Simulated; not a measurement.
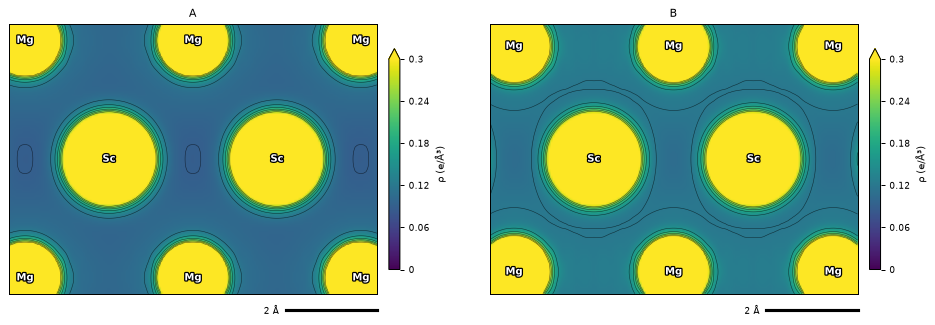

MgSc. The valence pseudo-density of two cells that differ in size, on the (101) plane of each (indices in the axes of the calculation cell), at one length scale and on one colour scale: A has 24.9 Å³ an atom and B 21.4.

All numbers below come from an electronic-structure code, DFT PBE, scalar-relativistic, plane waves, PAW.

Core electrons are frozen (PAW), and the valence fields are smoothed inside the atomic spheres.

The larger cell:

```
Mg Sc
1.0
     3.68018    0.00000    0.00000
     0.00000    3.68018    0.00000
     0.00000    0.00000    3.68018
Mg Sc
1 1
Direct
  0.00000 0.00000 0.00000
  0.50000 0.50000 0.50000
```

The smaller cell: a = 3.497 Å, b = 3.497 Å, c = 3.497 Å, α = 90.00°, β = 90.00°, γ = 90.00°.

Question: What changes from the larger cell to the smaller?

Answer: From the larger cell to the smaller, the shortest Mg–Sc contact goes from 3.19 to 3.03 Å, and the density at its midpoint from 0.1 to 0.12 e/Å³; the pressure goes from −2.9 to 5.0 GPa.

Run times: of two timed runs behind this (PBE single point; inputs of 2 atoms), the shorter needed 7.5 s of wall time and the longer 9.2 s, on one thread (processor not recorded). The program was a development build.
